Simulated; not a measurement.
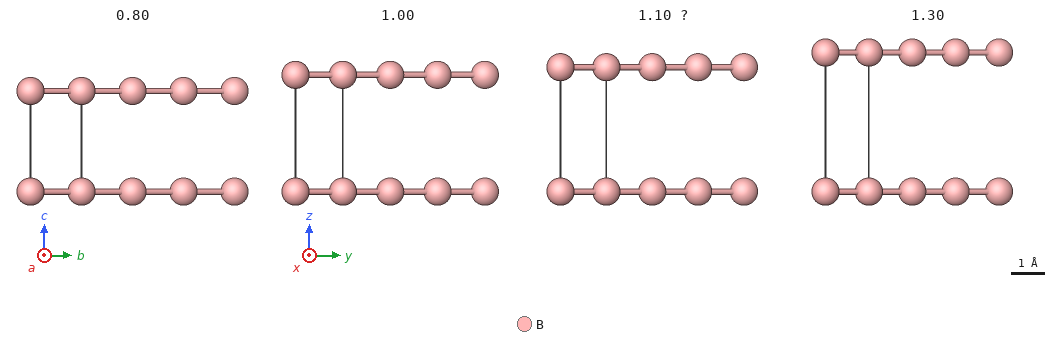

Energy scan for a crystal of B (P6/mmm), in which the ratio of the cell's length along z to its lengths across, counted as 1 for the reference, is changed at fixed volume (a c/a path), with the atoms kept at their fractional coordinates. x, y and z are the Cartesian axes of the input. A ball-and-stick model of the cell of the calculation, repeated 5 × 4 × 1 with one cell outlined, seen along the a axis.

Computed with DFT PBE+D3(BJ), scalar-relativistic, plane waves, PAW. Settings: plane-wave cutoff 420 eV; k-point mesh 36 × 36 × 14; occupations gaussian; smearing width 0.15 eV; no spin polarisation. Energies (free energies at the smearing named) are counted from the cell as listed in its source, which wasn't relaxed.

| axial ratio over its reference value | E − E(ref) (meV/atom) |
| --- | --- |
| 0.80 | 218 |
| 0.85 | 118 |
| 0.92 | 27 |
| 0.96 | 4 |
| 1.00 | 0 |
| 1.05 | 21 |
| 1.10 | ? |
| 1.20 | 227 |
| 1.30 | 465 |

Estimate the missing energy from the other rows, and compare with the calculation.

Answer. A straight line between the two neighbours gives 90 meV/atom. A cubic through the four nearest rows (1.00, 1.05, 1.20, 1.30) gives, with Lagrange weights, (−0.3333)(0) + (1.0667)(21) + (0.3333)(227) + (−0.0667)(465) = 67 meV/atom. The calculation gives 67 meV/atom, so the cubic is right to the digits shown and the straight line 23 meV/atom too high, as the curve bends upwards here.

The whole profile:

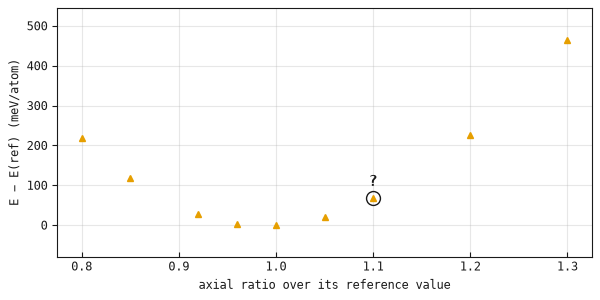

Timing: 9 of the runs behind this (PBE+D3(BJ) single point) needed 4.7 to 9.4 s of wall time each (median 5.1 s), on one thread (processor not recorded). The program was a development build.
